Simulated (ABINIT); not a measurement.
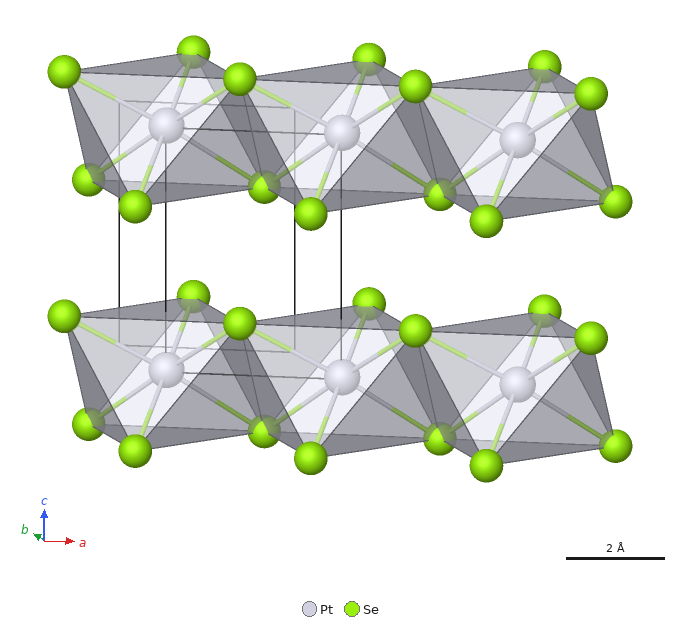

**Figure 1.** The structure as given in the input (polyhedral view of the cell of the calculation, repeated 2 × 1 × 1, seen slightly off an axis; polyhedra are completed across the faces of the cell).

## Single-point calculation, with input and output: PtSe2

The run: single-point calculation of PtSe2 (P1, 3 atoms in the cell). Method and program: Kohn-Sham DFT of a periodic cell, PBEsol, PseudoDojo NC SR PBEsol v0.4.1 standard, no spin polarisation (ABINIT 10.8.3).

The structure derives from an entry of the Crystallography Open Database.

### The input
```
# Pseudopotentials
pp_dirpath "./"
pseudos "Pt.upf, Se.upf"

# Structure
acell 3.724 3.724 5.062 Angstrom
rprim
     1.0000000000     0.0000000000     0.0000000000
    -0.5000000000     0.8660254038     0.0000000000
     0.0000000000     0.0000000000     1.0000000000
ntypat 2
znucl 78 34
natom 3
typat 1 2 2
xcart
     0.0000688940     0.0729803037     0.0334193240
     1.8049203900     1.0686136699     3.7458850620
     0.0179440940     2.1128360704     1.2468262820 Angstrom
chkprim 0
chksymtnons 0
tolsym 1.0e-6

# Plane-wave basis
ecut 43.0

# k points
kptopt 1
ngkpt 8 8 5
nshiftk 1
shiftk 0.0 0.0 0.0

# Exchange and correlation
ixc -116133

# Bands and occupations
nband 30
occopt 3
tsmear 0.05 eV

# SCF cycle
nstep 100
tolvrs 1.0e-10

# Output
iomode 3
prtwf 0
prtden 0
prteig 0
prtebands 0
enunit 2
```

Launch command:
```bash
abinit run.abi > log 2>&1
```

### What the program printed
```
.Version 10.8.3 of ABINIT
 Symmetries : space group P1 (#  1); Bravais aP (primitive triclinic)
================================================================================
 Values of the parameters that define the memory need of the present run
     intxc =       0    ionmov =       0      iscf =       7    lmnmax =       8
     lnmax =       8     mgfft =      60  mpssoang =       4    mqgrid =    3001
     natom =       3  nloc_mem =       1    nspden =       1   nspinor =       1
    nsppol =       1      nsym =       1    n1xccc =    2501    ntypat =       2
    occopt =       3   xclevel =       2
       mpw =        5566          nfft =      121500          nkpt =         162
================================================================================
================================================================================

--------------------------------------------------------------------------------
------------- Echo of variables that govern the present computation ------------
--------------------------------------------------------------------------------
 -outvars: echo values of preprocessed input variables --------
            acell      7.0373400929E+00  7.0373400929E+00  9.5657936493E+00 Bohr
              amu      1.95080000E+02  7.89600000E+01
          chkprim           0
      chksymtnons           0
             ecut      4.30000000E+01 Hartree
           enunit           2
                       outvar_i_n : Printing only first  50 k-points.
              ixc     -116133
                       outvar_i_n : Printing only first  50 k-points.
         kptrlatt        8    0    0      0    8    0      0    0    5
          kptrlen      4.78289682E+01
            natom           3
            nband          30
            ngfft          45      45      60
             nkpt         162
            nstep         100
             nsym           1
           ntypat           2
                       prtocc : prtvol=0, do not print more k-points.
           occopt           3
           prtden           0
        prtebands           0
           prteig           0
            prtwf           0
            rprim      1.0000000000E+00  0.0000000000E+00  0.0000000000E+00
                      -5.0000000000E-01  8.6602540380E-01  0.0000000000E+00
                       0.0000000000E+00  0.0000000000E+00  1.0000000000E+00
          spgroup           1
           tolsym      1.00000000E-06
           tolvrs      1.00000000E-10
           tsmear      1.83746611E-03 Hartree
            typat      1  2  2
                       outvars : Printing only first  50 k-points.
           xangst      6.8894000000E-05  7.2980303700E-02  3.3419324000E-02
                       1.8049203900E+00  1.0686136699E+00  3.7458850620E+00
                       1.7944094000E-02  2.1128360704E+00  1.2468262820E+00
            xcart      1.3019079172E-04  1.3791278658E-01  6.3153369673E-02
                       3.4108052162E+00  2.0193871705E+00  7.0786968663E+00
                       3.3909423238E-02  3.9926815220E+00  2.3561601996E+00
             xred      1.1332999996E-02  2.2628999992E-02  6.6020000000E-03
                       6.5034499999E-01  3.3134499998E-01  7.4000100000E-01
                       3.3238199999E-01  6.5512699999E-01  2.4631100000E-01
            znucl       78.00000   34.00000

================================================================================

 chkinp: Checking input parameters for consistency.

================================================================================
== DATASET  1 ==================================================================

--- !DatasetInfo
iteration_state: {dtset: 1, }
dimensions: {natom: 3, nkpt: 162, mband: 30, nsppol: 1, nspinor: 1, nspden: 1, mpw: 5566, }
cutoff_energies: {ecut:  43.0, pawecutdg:  -1.0, }
electrons: {nelect:   5.00000000E+01, charge:   0.00000000E+00, occopt:   3.00000000E+00, tsmear:   1.83746611E-03, }
meta: {optdriver: 0, ionmov: 0, optcell: 0, iscf: 7, paral_kgb: 0, }
...

 Real(R)+Recip(G) space primitive vectors, cartesian coordinates (Bohr,Bohr^-1):
 R(1)=  7.0373401  0.0000000  0.0000000  G(1)=  0.1420991  0.0820410  0.0000000
 R(2)= -3.5186700  6.0945153  0.0000000  G(2)=  0.0000000  0.1640820  0.0000000
 R(3)=  0.0000000  0.0000000  9.5657936  G(3)=  0.0000000  0.0000000  0.1045392
 Unit cell volume ucvol=  4.1026902E+02 bohr^3
 Angles (23,13,12)=  9.00000000E+01  9.00000000E+01  1.20000000E+02 degrees

 getcut: wavevector=  0.0000  0.0000  0.0000  ngfft=  45  45  60
         ecut(hartree)=     43.000   => boxcut(ratio)=   2.11809

--- Pseudopotential description ------------------------------------------------
- pspini: atom type   1  psp file is ./Pt.upf
12 -116133 3 -1 1358                          pspcod,pspxc,lmax,lloc,mmax
     nproj     2     2     2     2

- pspini: atom type   2  psp file is ./Se.upf
12 -116133 2 -1 1198                          pspcod,pspxc,lmax,lloc,mmax
     nproj     2     2     2     0

   4.24485340E+03                                ecore*ucvol(ha*bohr**3)
--------------------------------------------------------------------------------

================================================================================

--- !BeginCycle
iteration_state: {dtset: 1, }
solver: {iscf: 7, nstep: 100, nline: 4, wfoptalg: 0, }
tolerances: {tolvrs: 1.00E-10, }
...

     iter   Etot(hartree)      deltaE(h)  residm     vres2
 ETOT  1  -371.68856633667    -3.717E+02 1.960E+00 2.128E+03
 ETOT  2  -372.15260795091    -4.640E-01 9.590E-02 6.623E+03
 ETOT  3  -372.79367906847    -6.411E-01 2.358E-02 2.334E+02
 ETOT  4  -372.81067964053    -1.700E-02 1.427E-02 5.574E+01
 ETOT  5  -372.81448049832    -3.801E-03 4.954E-03 1.085E+01
 ETOT  6  -372.81547324928    -9.928E-04 8.341E-03 3.330E-02
 ETOT  7  -372.81547723829    -3.989E-06 1.875E-03 5.997E-03
 ETOT  8  -372.81547764366    -4.054E-07 2.432E-03 1.310E-04
 ETOT  9  -372.81547762494     1.873E-08 1.380E-03 3.925E-04
 ETOT 10  -372.81547765850    -3.356E-08 3.020E-03 3.533E-07
 ETOT 11  -372.81547765854    -3.740E-11 9.192E-04 8.759E-09
 ETOT 12  -372.81547765853     5.286E-12 2.115E-03 7.312E-10
 ETOT 13  -372.81547765853    -1.194E-12 4.732E-04 5.297E-11

 At SCF step   13       vres2   =  5.30E-11 < tolvrs=  1.00E-10 =>converged.

 Cartesian components of stress tensor (hartree/bohr^3)
  sigma(1 1)= -5.10572292E-05  sigma(3 2)= -5.69439960E-05
  sigma(2 2)= -1.29479496E-04  sigma(3 1)=  6.12967403E-05
  sigma(3 3)= -1.76663903E-05  sigma(2 1)= -3.08583767E-05

--- !ResultsGS
iteration_state: {dtset: 1, }
comment   : Summary of ground state results
lattice_vectors:
- [  7.0373401,   0.0000000,   0.0000000, ]
- [ -3.5186700,   6.0945153,   0.0000000, ]
- [  0.0000000,   0.0000000,   9.5657936, ]
lattice_lengths: [   7.03734,    7.03734,    9.56579, ]
lattice_angles: [ 90.000,  90.000, 120.000, ] # degrees, (23, 13, 12)
lattice_volume:   4.1026902E+02
convergence: {deltae: -1.194E-12, res2:  5.297E-11, residm:  4.732E-04, diffor: null, }
etotal    :  -3.72815478E+02
entropy   :   0.00000000E+00
fermie    :   2.94426655E-01
cartesian_stress_tensor: # hartree/bohr^3
- [ -5.10572292E-05,  -3.08583767E-05,   6.12967403E-05, ]
- [ -3.08583767E-05,  -1.29479496E-04,  -5.69439960E-05, ]
- [  6.12967403E-05,  -5.69439960E-05,  -1.76663903E-05, ]
pressure_GPa:   1.9438E+00
xred      :
- [  1.1333E-02,   2.2629E-02,   6.6020E-03, Pt]
- [  6.5034E-01,   3.3134E-01,   7.4000E-01, Se]
- [  3.3238E-01,   6.5513E-01,   2.4631E-01, Se]
cartesian_forces: # hartree/bohr
- [ -5.82947172E-03,  -3.07995135E-02,  -2.18131044E-02, ]
- [  8.60774688E-03,   9.70869037E-03,   5.30332470E-03, ]
- [ -2.77827516E-03,   2.10908231E-02,   1.65097797E-02, ]
force_length_stats: {min:   1.40170335E-02, max:   3.81890599E-02, mean:   2.63780143E-02, }
...

 Integrated electronic density in atomic spheres:
 ------------------------------------------------
 Atom  Sphere_radius  Integrated_density
    1        2.00000         14.49056553
    2        2.00000         13.18287429
    3        2.00000         13.21171327
================================================================================

 ----iterations are completed or convergence reached----

 Mean square residual over all n,k,spin=   50.618E-08; max=  47.316E-05
 reduced coordinates (array xred) for    3 atoms
       0.011332999996      0.022628999992      0.006602000000
       0.650344999991      0.331344999981      0.740001000000
       0.332381999994      0.655126999988      0.246311000000
 rms dE/dt=  1.1771E-01; max dE/dt=  2.0866E-01; dE/dt below (all hartree)
    1       0.041025233481      0.167195499924      0.208663051918
    2      -0.060574383765     -0.028882559493     -0.050727113623
    3       0.019552925611     -0.138314796278     -0.157925749819

 cartesian coordinates (angstrom) at end:
    1      0.00006889400000     0.07298030370000     0.03341932400000
    2      1.80492039000000     1.06861366990000     3.74588506200000
    3      0.01794409400000     2.11283607040000     1.24682628200000

 cartesian forces (hartree/bohr) at end:
    1     -0.00582947171765    -0.03079951348953    -0.02181310442273
    2      0.00860774687706     0.00970869037343     0.00530332470479
    3     -0.00277827515941     0.02109082311609     0.01650977971794
 frms,max,avg= 1.6261734E-02 3.0799513E-02  -1.788E-07 -1.740E-09 -3.550E-07 h/b

 cartesian forces (eV/Angstrom) at end:
    1     -0.29976348821984    -1.58377466197047    -1.12167492825454
    2      0.44262814103157     0.49924093182799     0.27270792100344
    3     -0.14286465281173     1.08453373014248     0.84896700725111
 frms,max,avg= 8.3621199E-01 1.5837747E+00  -9.195E-06 -8.948E-08 -1.826E-05 e/A
 length scales=  7.037340092881  7.037340092881  9.565793649345 bohr
              =  3.724000000000  3.724000000000  5.062000000000 angstroms
 Fermi (or HOMO) energy (hartree) =   0.29443   Average Vxc (hartree)=  -0.43037
 Eigenvalues (hartree) for nkpt= 162  k points:
 kpt#   1, nband= 30, wtk=  0.00313, kpt=  0.0000  0.0000  0.0000 (reduced coord)
  -3.36824   -1.68376   -1.68200   -1.67961   -1.49525   -1.49504   -1.49433   -1.49357
  -1.49345   -1.48927   -1.48921   -1.48853   -1.48803   -1.48785   -0.28288   -0.17954
   0.02877    0.05651    0.06037    0.14587    0.14688    0.19746    0.25593    0.26349
   0.30880    0.34097    0.35195    0.42319    0.44429    0.55871
      occupation numbers for kpt#   1
   2.00000    2.00000    2.00000    2.00000    2.00000    2.00000    2.00000    2.00000
   2.00000    2.00000    2.00000    2.00000    2.00000    2.00000    2.00000    2.00000
   2.00000    2.00000    2.00000    2.00000    2.00000    2.00000    2.00000    2.00000
   0.00080    0.00000    0.00000    0.00000    0.00000    0.00000
 prteigrs : prtvol=0 or 1, do not print more k-points.

 Fermi (or HOMO) energy (eV) =   8.01176   Average Vxc (eV)= -11.71088
 Eigenvalues (   eV  ) for nkpt= 162  k points:
 kpt#   1, nband= 30, wtk=  0.00313, kpt=  0.0000  0.0000  0.0000 (reduced coord)
 -91.65445  -45.81753  -45.76955  -45.70451  -40.68789  -40.68214  -40.66275  -40.64212
 -40.63895  -40.52521  -40.52353  -40.50508  -40.49136  -40.48643   -7.69768   -4.88562
   0.78296    1.53763    1.64267    3.96925    3.99679    5.37327    6.96415    7.17000
   8.40294    9.27825    9.57700   11.51558   12.08984   15.20320
 prteigrs : prtvol=0 or 1, do not print more k-points.

--- !EnergyTerms
iteration_state     : {dtset: 1, }
comment             : Components of total free energy in Hartree
kinetic             :  1.94114349841387E+02
hartree             :  9.79555953222944E+01
xc                  : -7.16029686764629E+01
Ewald energy        : -2.19525436341054E+02
psp_core            :  1.03465122733885E+01
local_psp           : -2.86858980662438E+02
non_local_psp       : -9.72443427778818E+01
internal            : -3.72815271020767E+02
'-kT*entropy'       : -2.06637766819246E-04
total_energy        : -3.72815477658534E+02
total_energy_eV     : -1.01448259610463E+04
band_energy         : -4.49960245998431E+01
...

 Cartesian components of stress tensor (hartree/bohr^3)
  sigma(1 1)= -5.10572292E-05  sigma(3 2)= -5.69439960E-05
  sigma(2 2)= -1.29479496E-04  sigma(3 1)=  6.12967403E-05
  sigma(3 3)= -1.76663903E-05  sigma(2 1)= -3.08583767E-05

-Cartesian components of stress tensor (GPa)         [Pressure=  1.9438E+00 GPa]
- sigma(1 1)= -1.50215554E+00  sigma(3 2)= -1.67535020E+00
- sigma(2 2)= -3.80941829E+00  sigma(3 1)=  1.80341236E+00
- sigma(3 3)= -5.19763147E-01  sigma(2 1)= -9.07884789E-01

== END DATASET(S) ==============================================================
================================================================================

 -outvars: echo values of variables after computation  --------
            acell      7.0373400929E+00  7.0373400929E+00  9.5657936493E+00 Bohr
           etotal     -3.7281547766E+02
            fcart     -5.8294717177E-03 -3.0799513490E-02 -2.1813104423E-02
                       8.6077468771E-03  9.7086903734E-03  5.3033247048E-03
                      -2.7782751594E-03  2.1090823116E-02  1.6509779718E-02
            rprim      1.0000000000E+00  0.0000000000E+00  0.0000000000E+00
                      -5.0000000000E-01  8.6602540380E-01  0.0000000000E+00
                       0.0000000000E+00  0.0000000000E+00  1.0000000000E+00
           strten     -5.1057229152E-05 -1.2947949598E-04 -1.7666390276E-05
                      -5.6943995970E-05  6.1296740299E-05 -3.0858376749E-05
           xangst      6.8894000000E-05  7.2980303700E-02  3.3419324000E-02
                       1.8049203900E+00  1.0686136699E+00  3.7458850620E+00
                       1.7944094000E-02  2.1128360704E+00  1.2468262820E+00
             xred      1.1332999996E-02  2.2628999992E-02  6.6020000000E-03
                       6.5034499999E-01  3.3134499998E-01  7.4000100000E-01
                       3.3238199999E-01  6.5512699999E-01  2.4631100000E-01
 Calculation completed.
```

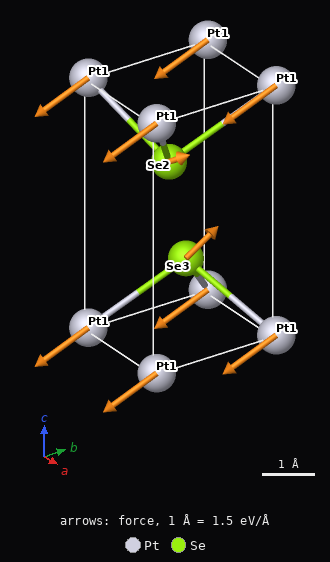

**Figure 2.** Forces on the atoms as orange arrows (ball-and-stick view of the cell of the calculation, seen slightly off an axis; atoms are numbered from 1 in the order of the input). The largest act on Pt1 (1.96 eV/Å); Se3 (1.38 eV/Å); Se2 (0.72 eV/Å). The geometry is not a stationary point of this energy.

### Key numbers

| quantity | value |
| --- | --- |
| outcome | converged |
| space group (tolerance 0.01 Å) | P1 (1) |
| electrons treated | 50 |
| free energy | −10144.8260 eV |
| Fermi energy | 8.012 eV |
| gap on the k-point mesh | none (metallic) |
| pressure | 1.94 GPa |
| largest force (length of the vector) | 1.964 eV/Å |
| hardware | 1 thread of Arm Neoverse V1, 24 GiB of memory available, shared host |
| wall time | 25 min |
| peak memory | 0.49 GiB |

### Notes

Spin–orbit coupling is left out, which matters for Pt.
